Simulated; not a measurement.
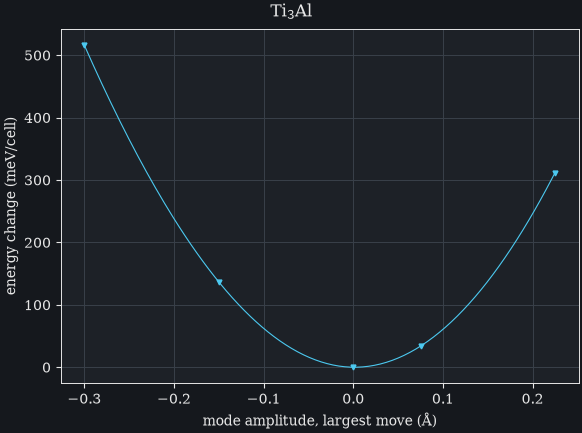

Plotted: energy change against mode amplitude for Ti₃Al, space group P6_3/mmc (No. 194).

The given structure:
```
CELL_PARAMETERS angstrom
5.68780 0.00000 0.00000
-2.84390 4.92578 0.00000
0.00000 0.00000 4.60772
ATOMIC_POSITIONS crystal
Ti 0.83031 0.16969 0.25000
Ti 0.66062 0.83031 0.75000
Ti 0.83031 0.66062 0.25000
Ti 0.16969 0.83031 0.75000
Ti 0.33938 0.16969 0.25000
Ti 0.16969 0.33938 0.75000
Al 0.33333 0.66667 0.25000
Al 0.66667 0.33333 0.75000
```

Displacement pattern for amplitude 1 (x, y, z for each atom, in the order of the cell):
```csv
atom,x,y,z
Ti1,-0.87,0.49,0.00
Ti2,0.32,0.32,0.00
Ti3,0.11,0.56,0.00
Ti4,0.87,-0.49,0.00
Ti5,-0.32,-0.32,0.00
Ti6,-0.11,-0.56,0.00
Al7,0.31,-0.21,0.00
Al8,-0.31,0.21,0.00
```

Method: a normal mode of the cell frozen into a crystal at growing amplitude, by plane-wave density functional theory with PAW datasets, free energies less that of the undisturbed cell; scalar-relativistic. Level: PBEsol, no spin polarisation.

- wave cutoff: 420 eV
- k mesh: 12×12×10
- occupations: Gaussian
- smearing width: 0.15 eV
- k shift: (0, 0, 0) (mesh steps)
- start: relaxed

Is the given structure stable along this path?

Yes: the energy rises on both sides of the starting structure, which is therefore a minimum along this path.

Cost: 5 of the runs behind this (PBEsol single point; inputs of 8 atoms) took 6.1 s to 3.4 min of wall time each (median 3.1 min), on 2 threads of AMD EPYC 9R45 (Zen 5) or Intel Xeon at 2.5 GHz (Skylake/Cascade Lake). Launch command: `dft run input.yaml --threads 2 --pin off --max-ram 5120MiB --backend cpu --events-out ev --progress --plain --runs-dir out`. The hosts were shared, and the program was a development build.
